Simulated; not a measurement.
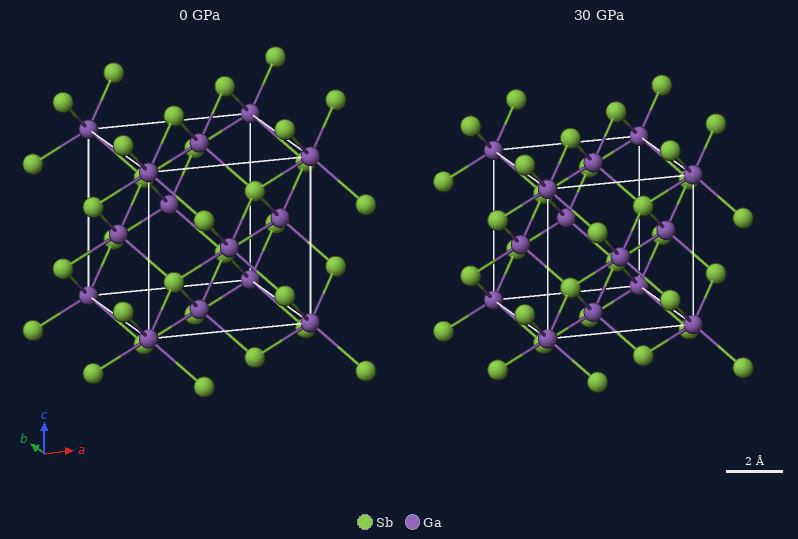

A crystal of GaSb (set up in F-43m), relaxed (cell and atoms) at several target pressures. The picture shows the first and the last member. A ball-and-stick model of the conventional cell (4 times the calculation's cell), seen slightly off an axis. Lengths and directions refer to the drawn axes.

Computed with an electronic-structure code: PBE, built-in PAW. Set-up: plane-wave cutoff 420 eV; k-point mesh 8 × 8 × 8; occupations fermi-dirac; smearing width 0.05 eV; no spin polarisation; cell and atoms relaxed; force threshold 0.01 eV/Å.

```tsv
pressure (GPa)	volume (Å³/atom)	a (Å)
0	30.002	6.215
2	28.805	6.131
5	27.393	6.029
10	25.695	5.902
20	?	?
30	21.846	5.591
```

**Estimate the missing row from the others, and compare with the calculation.**

Murnaghan's form V = V₀(1 + B′P/B₀)^(−1/B′), with V₀ = 30.002 Å³ from the row at zero pressure, fits the other rows with B₀ = 45.6 GPa and B′ = 4.16 (largest miss 0.022 Å³). At 20 GPa it gives 30.002 × (1 + 4.16 × 20/45.6)^(−1/4.16) = 23.375 Å³ per atom. The calculation gives 23.404 Å³/atom (a = 5.721 Å). The estimate is 0.029 Å³/atom too low. From the first member to the last: Ga–Sb 2.691 → 2.421 Å.

The whole series:

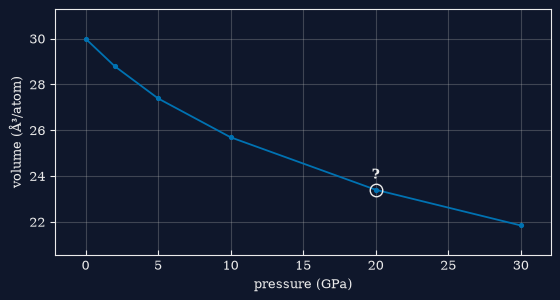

Each member starts from this one structure; whether another phase lies lower wasn't checked.

Cost: 6 timed runs behind this (PBE cell relaxation; inputs of 2 atoms) took 6.9 to 13 s of wall time each (median 9 s), on 2 threads of AMD EPYC 7R43 (Zen 3) or Arm Neoverse V1. Launch command: `dft run input.yaml --threads 2 --pin off --max-ram 5632MiB --backend cpu --events-out ev --progress --plain --runs-dir out`. The hosts were shared, so the times are rough. The program was a development build.
